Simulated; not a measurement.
# Calculations on Bi4Te3

**1. Relaxation**

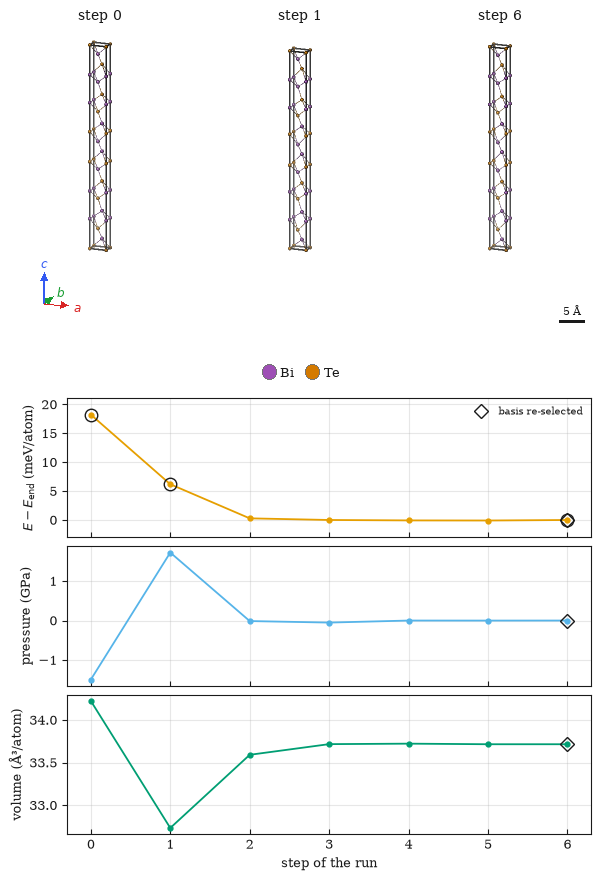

Frames of a relaxation of a crystal of Bi$_{4}$Te$_{3}$ (set up in R-3m), marked on the history of the run. A ball-and-stick model of the conventional cell (3 times the calculation's cell), seen slightly off an axis. Lengths and directions refer to the drawn axes.

Computed with DFT PBEsol, scalar-relativistic, plane waves, PAW. (plane-wave cutoff 420 eV; k-point mesh 12 × 12 × 12; occupations gaussian; smearing width 0.01 eV; no spin polarisation; cell and atoms relaxed; force threshold 0.005 eV/Å; at most 80 steps)

Describe the path.

Answer. Over 5 accepted moves (6 points after the start) the energy falls by 18.2 meV per atom. The largest force component goes from 0.41 to 0.0026 eV/Å. Pressure: −1.49 GPa at the start and 0.00 GPa at the end. At 1 point the geometry stayed and the basis and grid were re-selected for the new cell (energy shift of 0.1 meV per atom at most each time). The largest moves relative to the cell, 0.17 Å, are those of Te atoms. By element the largest moves are Te 0.17 Å, Bi 0.12 Å. Cell: a = b 4.451 → 4.438 Å (−0.3 %), c 41.888 → 41.507 Å (−0.9 %). Volume −1.5 %. Among the contacts that change: Bi–Te 3.404 → 3.516 Å, Bi–Te 3.328 → 3.234 Å, Bi–Bi 3.099 → 3.054 Å, Bi–Te 3.119 → 3.078 Å. Bond angles that change, for instance: Te–Bi–Te 81.7° → 78.3°, Bi–Te–Bi 81.7° → 78.3°, Bi–Bi–Te 173.0° → 169.8°. The space group stays R-3m (No. 166). Cost: 6.6 min on 2 threads of Intel(R) Xeon(R) 6975P-C (Granite Rapids), on a shared host, peak memory 2 GiB. Energy changes below include the shifts from bases selected anew. From step 0 to 1: Te atoms move most (0.19 Å), volume −4.4 %, energy −12.0 meV per atom. From step 1 to 6: Bi atoms move most (0.03 Å), volume +3.0 %, energy −6.2 meV per atom.

```csv
step,"E − E(0), meV/atom","largest force component, eV/Å","pressure, GPa","volume, Å³/atom",note
0,0.00,0.4110,-1.49,34.223,
1,-12.03,0.1959,1.72,32.733,
2,-17.93,0.0608,-0.01,33.592,
3,-18.22,0.0486,-0.05,33.717,
4,-18.29,0.0281,0.00,33.722,
5,-18.31,0.0026,0.00,33.715,
6,-18.22,0.0026,0.00,33.715,"same geometry, new basis"
```

**2. Scan**

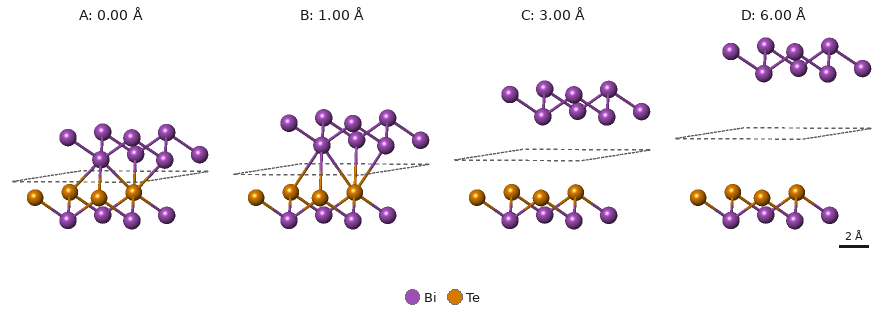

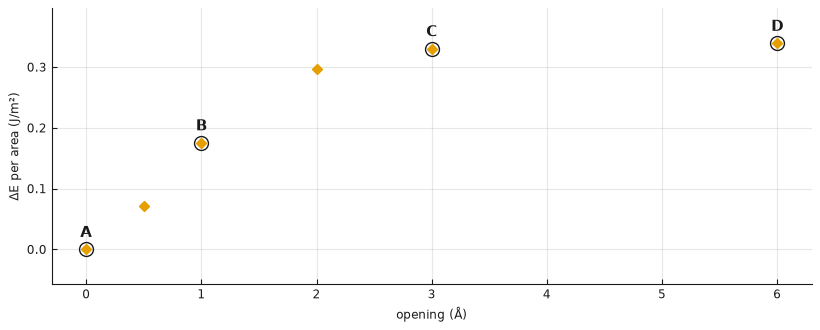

A crystal of Bi$_{4}$Te$_{3}$ (R-3m): the crystal is pulled apart rigidly along the normal of the (0 0 1) plane of the conventional cell, at a cut between a plane of Te below and one of Bi above, 2.41 Å apart. One cut stands in each cell, which starts 13.8 Å high; nothing is relaxed, and the dashed outline marks the cut. The lettered frames are marked on the plot. The picture is a ball-and-stick view of the layers on both sides of the cut, seen from the side, nearly along the cut plane.

These are results of DFT PBEsol, scalar-relativistic, plane waves, PAW, not measurements. Set-up: plane-wave cutoff 420 eV; k-point mesh 9 × 9 × 3; occupations gaussian; smearing width 0.03 eV; no spin polarisation. Energies (free energies at the smearing named) are counted from the relaxed crystal.

> Read off the main features of the energy profile.

At the widest opening, 6.00 Å, the energy has risen by 0.339 J/m², where the curve has levelled off: this is the ideal work of separation, the sum of the two unrelaxed surface energies of a slab 13.8 Å thick. The steepest rise lies between 0.50 Å and 1.00 Å, with a mean traction of about 2.1 GPa.

**3. Scan**

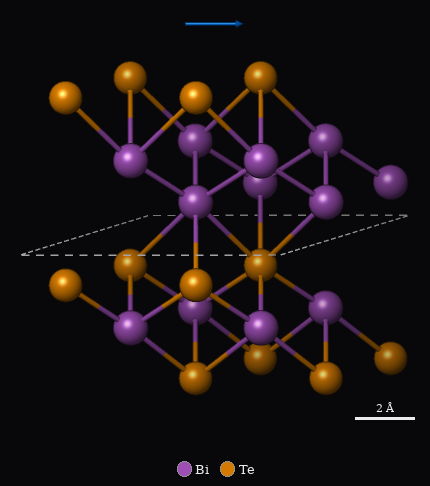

Solid Bi₄Te₃ (R-3m): the crystal above a cut along the (0 0 1) plane of the conventional cell (between a plane of Te below and one of Bi above, 2.41 Å apart) is slid rigidly by fractions of an in-plane lattice vector 4.44 Å long (a generalised stacking fault). One cut stands in each cell, which starts 13.8 Å high; nothing is relaxed, and the dashed outline marks the cut, the arrow on top the direction of slip. The picture shows the perfect crystal around the cut (dashed). Style: ball-and-stick. Shown: the layers on both sides of the cut, from the side, nearly along the cut plane.

Computed with DFT PBEsol, scalar-relativistic, plane waves, PAW. Settings: plane-wave cutoff 420 eV; k-point mesh 9 × 9 × 3; occupations gaussian; smearing width 0.03 eV; no spin polarisation. Energies (free energies at the smearing named) are counted from the relaxed crystal.

```
CELL_PARAMETERS angstrom
-4.43809 0.00000 0.00000
-2.21904 -3.84350 0.00000
2.21904 1.28117 13.83582
ATOMIC_POSITIONS crystal
Bi 0.71421 0.71421 0.14263
Bi 0.28579 0.28579 0.85737
Bi 0.14664 0.14664 0.43993
Bi 0.85336 0.85336 0.56007
Te 0.00000 0.00000 0.00000
Te 0.42197 0.42197 0.26590
Te 0.57803 0.57803 0.73410
```

Q: Predict the energy profile (the slip: 0.00, 0.10, 0.20, 0.30, 0.40, 0.50, 0.60, 0.70, 0.80, 0.90, 1.00).

A:
| slip (fraction of the lattice vector) | γ (mJ/m²) |
| --- | --- |
| 0.00 | 0 |
| 0.10 | 52 |
| 0.20 | 212 |
| 0.30 | 454 |
| 0.40 | 693 |
| 0.50 | 795 |
| 0.60 | 693 |
| 0.70 | 454 |
| 0.80 | 212 |
| 0.90 | 52 |
| 1.00 | 0 |

Points that are alike by symmetry were computed once.

The curve starts and ends at zero, since a full lattice vector restores the crystal. Its highest computed point is 795 mJ/m² at slip 0.50, which the unstable stacking-fault energy of this rigid path equals or slightly exceeds. No local minimum shows among the points, so there is no metastable fault on this line. The path is symmetric about half-way. Relaxation across the fault would lower the values.

As a plot (hollow markers are points alike by symmetry):

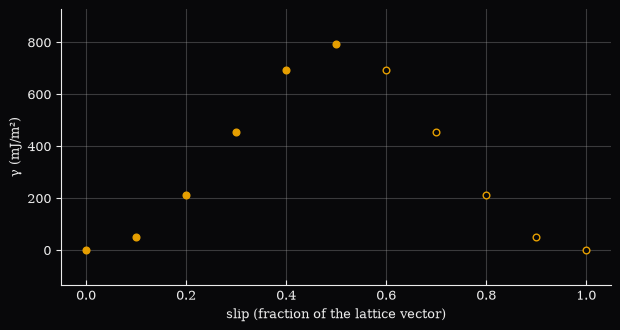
